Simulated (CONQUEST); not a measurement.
# Geometry relaxation, with input and output: AlN (part 1 of 2)

- system: AlN (P1, 4 atoms in the cell)
- method: Kohn-Sham DFT of a periodic cell, PBEint, PseudoDojo NC PBEsol, spin-polarised (CONQUEST 1.3)

The structure derives from a Materials Project entry. It belongs to a series of runs on one base structure; here: atoms moved at random by about 0.1 A.

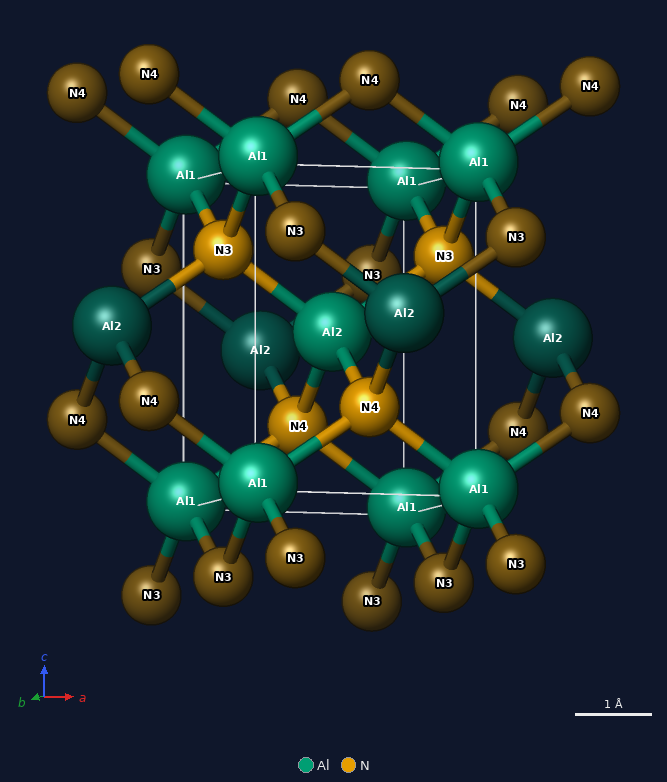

*The structure as given in the input (ball-and-stick view of the cell of the calculation, seen at an oblique angle; neighbours outside the cell are drawn fainter; atoms are numbered from 1 in the order of the input).*

Near neighbours in the crystal (not all of them lie inside the picture): Al has 4 N at 1.82 to 2.00 Å; N has 4 Al at 1.82 to 2.00 Å.

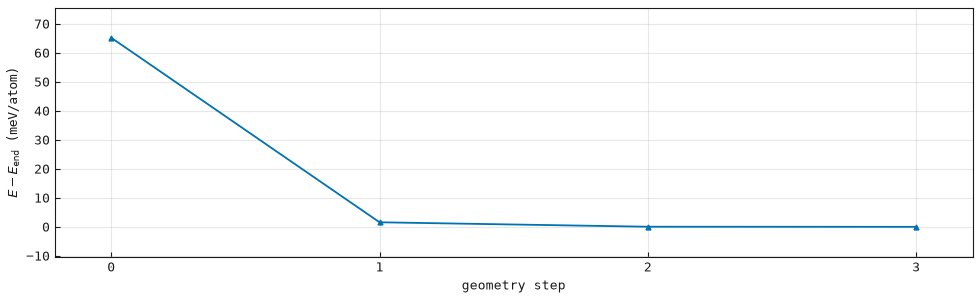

*Progress of the relaxation, step by step (steps are counted from 0).*

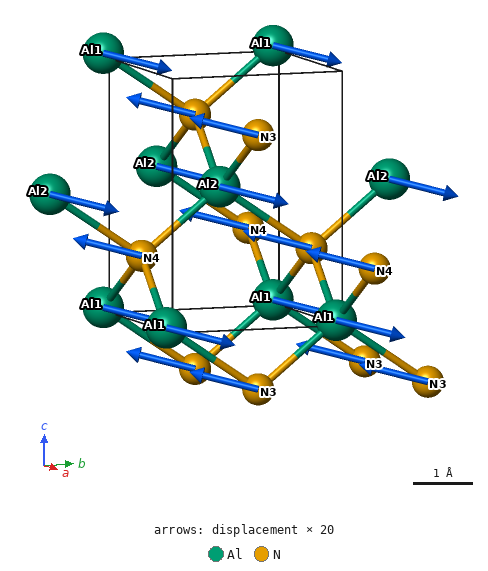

*The starting structure with the displacements as blue arrows, magnified 20 times (ball-and-stick view of the cell of the calculation, with bonded neighbours outside it, seen slightly off an axis).*

Over 3 geometry steps the energy falls by 65.2 meV per atom. The largest force component goes from 1.8 to 0.014 eV/Å. The largest moves, 0.061 Å, are those of Al1, Al2, N3 and N4. By element the largest moves are Al 0.061 Å, N 0.061 Å. The cell stays as it was. Among the contacts that change: Al1–N3 1.996 → 1.891 Å, Al1–N4 1.836 → 1.892 Å. Among the angles that change: Al1–N4–Al2 115.1° → 109.5°, N3–Al1–N4 115.1° → 109.5°, Al1–N4–Al2 104.1° → 109.5°. The space group (tolerance 0.01 Å) goes from P1 (No. 1) to F-43m (No. 216). (Atoms are counted from 1 in the order of the input.)

The input and output of the run follow.

## Input file
```
IO.Title AlN
IO.Coordinates coords.dat
IO.FractionalAtomicCoords F
IO.Iprint 2
IO.Iprint_init 1
General.NumberOfSpecies 3
General.PseudopotentialType hamann
General.FunctionalType -60062
General.DifferentFunctional T
AtomMove.TypeOfRun cg
AtomMove.FullStress T
Grid.GridCutoff 120
DM.SolutionMethod diagon
Diag.MPMesh T
Diag.GammaCentred T
Diag.MPMeshX 9
Diag.MPMeshY 9
Diag.MPMeshZ 6
Diag.kT 0.00367493
minE.SCTolerance 1e-7
SC.MaxIters 100
IO.AtomChargeOutput T
Spin.SpinPolarised T
Spin.FixSpin F
SC.LinearMixingFactor 0.3
SC.MaxPulay 8
AtomMove.NumSteps 30
AtomMove.WriteExtXYZ T
AtomMove.OutputFreq 1
AtomMove.WriteXSF F
IO.Iprint_SC 1
IO.Iprint_DM 1
AtomMove.MaxForceTol 5e-4
AtomMove.CGLineMin safe
%block ChemicalSpeciesLabel
1 26.980 Al_1
2 26.980 Al_2
3 14.010 N
%endblock
%block Al_1
Atom.SpinNeUp 1.7500
Atom.SpinNeDn 1.2500
%endblock
%block Al_2
Atom.SpinNeUp 1.2500
Atom.SpinNeDn 1.7500
%endblock
%block N
Atom.SpinNeUp 2.5000
Atom.SpinNeDn 2.5000
%endblock
```

Launch command:
```bash
OMP_NUM_THREADS=1 Conquest
```

## Log
```
Simulation cell dimensions:     5.8367 a0 x     5.8367 a0 x     8.2543 a0

      Atomic coordinates (a0)
         Atom         X         Y         Z  Species
            1    0.0025    5.6284    0.1788        1
            2    2.9208    2.7101    4.3059        2
            3    0.0987    2.9119    6.3154        3
            4    3.0171    5.8303    2.1883        3

         Monkhorst-Pack mesh:   9 x   9 x   6 gamma-centred
        This calculation includes non-local pseudopotentials,
         with a maximum core radius of      8.23709393

    Job title: AlN
    Job to be run: CG atomic relaxation

    Ground state search:
      Support functions represented with PAO basis
      1:1 PAO to SF mapping
      Spin-polarised electrons; population difference free
      Solving for the K matrix using diagonalisation
      Using Fermi-Dirac smearing

    Integration grid size:     32 x   32 x   48

    Integration grid spacing:  0.182 a0 x 0.182 a0 x 0.172 a0

    Number of species:  3
    --------------------------------------------------------
    |   #  mass (au)  Charge (e)  SF Rad (a0)  NSF  Label  |
    --------------------------------------------------------
    |   1     26.980       3.000        8.573    4  Al_1   |
    |   2     26.980       3.000        8.573    4  Al_2   |
    |   3     14.010       5.000        5.837    4  N      |
    --------------------------------------------------------
          SCF tolerance:                 0.00000010
          SCF iterations:               100

    LibXC version:  6. 2. 2
    Using the GGA functional PBE for hybrid interfaces
    Using the GGA functional PBE for hybrid interfaces
    Minimum blocs/proc is      768. Maximum blocs/proc is      768
    set_atom_dens: In set_atomic_density, electrons (spin=1):       8.000000000000
    set_atom_dens: In set_atomic_density, electrons (spin=2):       8.000000000000

    Screened ion int: energy:     -16.799341508151 Ha

    cg_run: starting relaxation with safemin line minimisation
    cg_run: Tolerance:   0.0005 Ha/a0 Maximum steps:   30
          Harris-Foulkes Energy            :       -25.540666238850015 Ha
          Harris-Foulkes Energy            :       -25.363003987754603 Ha
          Harris-Foulkes Energy            :       -25.349549314771661 Ha
          Harris-Foulkes Energy            :       -25.349854901337590 Ha
          Harris-Foulkes Energy            :       -25.349810989008372 Ha
          Harris-Foulkes Energy            :       -25.349811439623963 Ha
          Harris-Foulkes Energy            :       -25.349811465689875 Ha
          Harris-Foulkes Energy            :       -25.349811125536426 Ha
          Harris-Foulkes Energy            :       -25.349811122210873 Ha
      PulayMixSC: Reached SCF tolerance of  0.95428E-07 after      9 iterations
      | Number of electrons (u/d)=         7.999997        7.999997
      |* Harris-Foulkes energy   =       -25.349811122210873 Ha
      |* DFT total energy        =       -25.349811122205200 Ha

      force: Forces on atoms (Ha/a0)
      force:  Atom   X              Y              Z
      force:     1   0.0202788786   0.0350878585  -0.0045179630
      force:     2   0.0202788786   0.0350878585  -0.0045179630
      force:     3  -0.0201643948  -0.0348343503   0.0042873792
      force:     4  -0.0201643948  -0.0348343502   0.0042873792

      force: Maximum force :        0.03508786(Ha/a0) on atom         1 in y direction
      force: Force Residual:        0.04062769 Ha/a0
      force: Total stress:        -22.70192021     1.34532959     5.97320505 GPa
                             1.34532959   -18.18882367   -10.74288825
                             5.97320505   -10.74288825   -22.05244457
      force: Average pressure:     20.98106281 GPa

      get_E_and_F: Change in energy during last step of electronic optimisation:  0.33256E-08

    GeomOpt - Iter:    0 MaxF:   0.03508786 Ha/a0 E:     -25.34981112 Ha dE:     0.00000000 Ha

    cg_run: gamma =   0.00000000

      safemin: seeking bracketing triplet of points

          Harris-Foulkes Energy            :       -25.353879649355989 Ha
          Harris-Foulkes Energy            :       -25.353869633777549 Ha
          Harris-Foulkes Energy            :       -25.353864007109269 Ha
          Harris-Foulkes Energy            :       -25.353863570956971 Ha
          Harris-Foulkes Energy            :       -25.353863548364153 Ha
          Harris-Foulkes Energy            :       -25.353863548357932 Ha
      PulayMixSC: Reached SCF tolerance of  0.56235E-07 after      6 iterations
      | Number of electrons (u/d)=         7.999994        7.999994
      |* Harris-Foulkes energy   =       -25.353863548357932 Ha
      |* DFT total energy        =       -25.353863548356056 Ha
      get_E_and_F: Change in energy during last step of electronic optimisation:  0.62208E-11
          Harris-Foulkes Energy            :       -25.356804079100598 Ha
          Harris-Foulkes Energy            :       -25.356794573029127 Ha
          Harris-Foulkes Energy            :       -25.356788691224793 Ha
          Harris-Foulkes Energy            :       -25.356788396068392 Ha
          Harris-Foulkes Energy            :       -25.356788373899768 Ha
          Harris-Foulkes Energy            :       -25.356788373893444 Ha
      PulayMixSC: Reached SCF tolerance of  0.49521E-07 after      6 iterations
      | Number of electrons (u/d)=         7.999992        7.999992
      |* Harris-Foulkes energy   =       -25.356788373893444 Ha
      |* DFT total energy        =       -25.356788373891952 Ha
      get_E_and_F: Change in energy during last step of electronic optimisation:  0.63238E-11
          Harris-Foulkes Energy            :       -25.359226658158256 Ha
          Harris-Foulkes Energy            :       -25.359190198453874 Ha
          Harris-Foulkes Energy            :       -25.359165834603630 Ha
          Harris-Foulkes Energy            :       -25.359165132991969 Ha
          Harris-Foulkes Energy            :       -25.359165052254685 Ha
          Harris-Foulkes Energy            :       -25.359165052231987 Ha
          Harris-Foulkes Energy            :       -25.359165052224867 Ha
      PulayMixSC: Reached SCF tolerance of  0.61457E-08 after      7 iterations
      | Number of electrons (u/d)=         7.999994        7.999994
      |* Harris-Foulkes energy   =       -25.359165052224867 Ha
      |* DFT total energy        =       -25.359165052224874 Ha
      get_E_and_F: Change in energy during last step of electronic optimisation:  0.71196E-11
          Harris-Foulkes Energy            :       -25.349502745156624 Ha
          Harris-Foulkes Energy            :       -25.349365244735488 Ha
          Harris-Foulkes Energy            :       -25.349267337491124 Ha
          Harris-Foulkes Energy            :       -25.349265876150788 Ha
          Harris-Foulkes Energy            :       -25.349265875924818 Ha
          Harris-Foulkes Energy            :       -25.349265875731028 Ha
          Harris-Foulkes Energy            :       -25.349265875725798 Ha
      PulayMixSC: Reached SCF tolerance of  0.27117E-07 after      7 iterations
      | Number of electrons (u/d)=         8.000003        8.000003
      |* Harris-Foulkes energy   =       -25.349265875725798 Ha
      |* DFT total energy        =       -25.349265875725518 Ha
      get_E_and_F: Change in energy during last step of electronic optimisation:  0.52296E-11

      safemin: Interpolating minimum

          Harris-Foulkes Energy            :       -25.359434533229425 Ha
          Harris-Foulkes Energy            :       -25.359266220329484 Ha
          Harris-Foulkes Energy            :       -25.359173334965739 Ha
          Harris-Foulkes Energy            :       -25.359164922271503 Ha
          Harris-Foulkes Energy            :       -25.359164546034872 Ha
          Harris-Foulkes Energy            :       -25.359164545961395 Ha
          Harris-Foulkes Energy            :       -25.359164545869657 Ha
      PulayMixSC: Reached SCF tolerance of  0.11472E-07 after      7 iterations
      | Number of electrons (u/d)=         7.999994        7.999994
      |* Harris-Foulkes energy   =       -25.359164545869657 Ha
      |* DFT total energy        =       -25.359164545869653 Ha

      force: Forces on atoms (Ha/a0)
      force:  Atom   X              Y              Z
      force:     1  -0.0033526862   0.0013602138  -0.0058190932
      force:     2  -0.0033526862   0.0013602138  -0.0058190932
      force:     3   0.0028433288  -0.0014678487   0.0058139999
      force:     4   0.0028433288  -0.0014678487   0.0058139999

      force: Maximum force :        0.00581909(Ha/a0) on atom         1 in z direction
      force: Force Residual:        0.00674515 Ha/a0
      force: Total stress:        -21.09505300    -0.01278013    -1.05526056 GPa
                            -0.01278013   -17.88458936    -0.51374522
                            -1.05526056    -0.51374522   -19.21895844
      force: Average pressure:     19.39953360 GPa

      get_E_and_F: Change in energy during last step of electronic optimisation:  0.91738E-10
          Harris-Foulkes Energy            :       -25.359165067021074 Ha
          Harris-Foulkes Energy            :       -25.359165059812561 Ha
          Harris-Foulkes Energy            :       -25.359165054680311 Ha
          Harris-Foulkes Energy            :       -25.359165054603093 Ha
      PulayMixSC: Reached SCF tolerance of  0.66194E-07 after      4 iterations
      | Number of electrons (u/d)=         7.999994        7.999994
      |* Harris-Foulkes energy   =       -25.359165054603093 Ha
      |* DFT total energy        =       -25.359165054600815 Ha

      force: Forces on atoms (Ha/a0)
      force:  Atom   X              Y              Z
      force:     1  -0.0035206272   0.0010956839  -0.0057945289
      force:     2  -0.0035206272   0.0010956839  -0.0057945289
      force:     3   0.0029979917  -0.0012221706   0.0057680689
      force:     4   0.0029979917  -0.0012221706   0.0057680689
```
